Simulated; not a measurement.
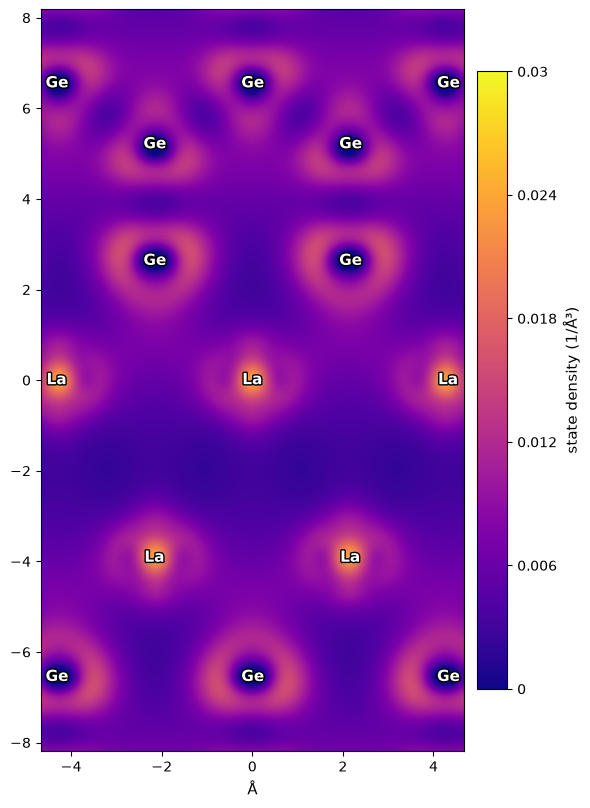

The picture shows: LaGe2. Density of the Kohn–Sham states from −1.2 to 0.0 eV about the Fermi level (the filled states just under the Fermi level), scaled to one electron a cell: a map on the (100) plane of the conventional cell.

Space group I4_1/amd. The cell comes from a database of computed structures, not from a measurement.

Computed with DFT PBE, scalar-relativistic, plane waves, PAW.

In a PAW calculation such maps are meaningful between the atoms, not at the nuclei.

```
CELL_PARAMETERS angstrom
4.32098 0.00000 0.00000
0.00000 4.32098 0.00000
0.00000 0.00000 15.68109
ATOMIC_POSITIONS crystal
La 0.50000 0.00000 0.25000
La 0.00000 0.50000 0.75000
La 0.50000 0.50000 0.00000
La 0.00000 0.00000 0.50000
Ge 0.00000 0.50000 0.16788
Ge 0.50000 0.00000 0.66788
Ge 0.00000 0.00000 0.08212
Ge 0.50000 0.50000 0.58212
Ge 0.00000 0.50000 0.33212
Ge 0.50000 0.00000 0.83212
Ge 0.50000 0.50000 0.41788
Ge 0.00000 0.00000 0.91788
```

Question: What is the character of these states?

Answer: Löwdin projections on the PAW files' atomic orbitals give Ge 4p (40 %), La 5d (40 %) and Ge 4s (15 %). In space (atomic cells sized by Bader volumes) the density divides as Ge about 65 % and La about 35 %.

Of two timed runs behind this (inputs of 6 atoms), the shorter needed 47 s of wall time and the longer 76 s, on 2 threads of Arm Neoverse N1. Launch command: `dft run input.yaml --threads 2 --pin off --max-ram 4096MiB --backend cpu --events-out ev --progress --plain --runs-dir out`. The hosts were shared, and the program was a development build.
